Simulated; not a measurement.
Take the following structure.

```
CELL_PARAMETERS angstrom
2.87748 0.00000 0.00000
-1.43874 2.49197 0.00000
0.00000 0.00000 14.95862
ATOMIC_POSITIONS crystal
Mo 0.33333 0.66667 0.90948
Mo 0.00000 0.00000 0.75719
N 0.00000 0.00000 0.00000
Mo 0.00000 0.00000 0.24281
Mo 0.66667 0.33333 0.09052
N 0.66667 0.33333 0.33333
Mo 0.66667 0.33333 0.57614
Mo 0.33333 0.66667 0.42386
N 0.33333 0.66667 0.66667
```

### What would you see if this were drawn?

The stoichiometry is Mo₂N. It is rhombohedral (trigonal R), space group R-3m (No. 166). It has 9 atoms to the cell (6 Mo, 3 N). With all contacts inside bonding distance counted, the coordination numbers are Mo 12 and N 6. Some metal-metal contacts may not be counted.

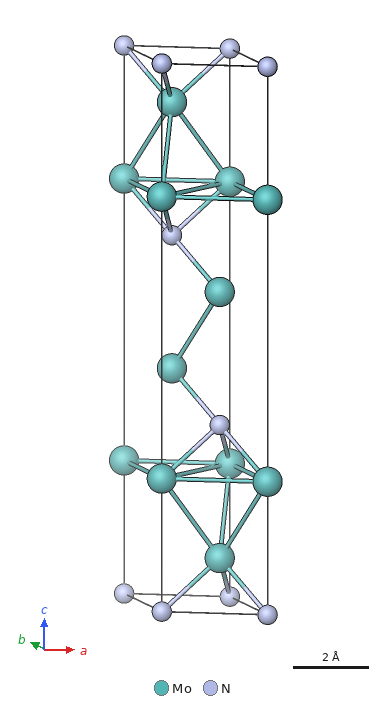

Ball-and-stick drawing of the structure, looking slightly off an axis. The edges of the conventional unit cell are marked.

Provenance: a structure listed in the Materials Project. It was relaxed with the program, DFT r2SCAN, scalar-relativistic, plane waves, PAW under a constraint or pressure on the cell, so some stress remains.

The run behind this (3 atoms in its input) took 3.6 min of wall time on one thread of Intel Xeon Platinum 8488C (Sapphire Rapids), with a peak memory of 0.88 GiB. The host was shared with other jobs. The program was a development build.
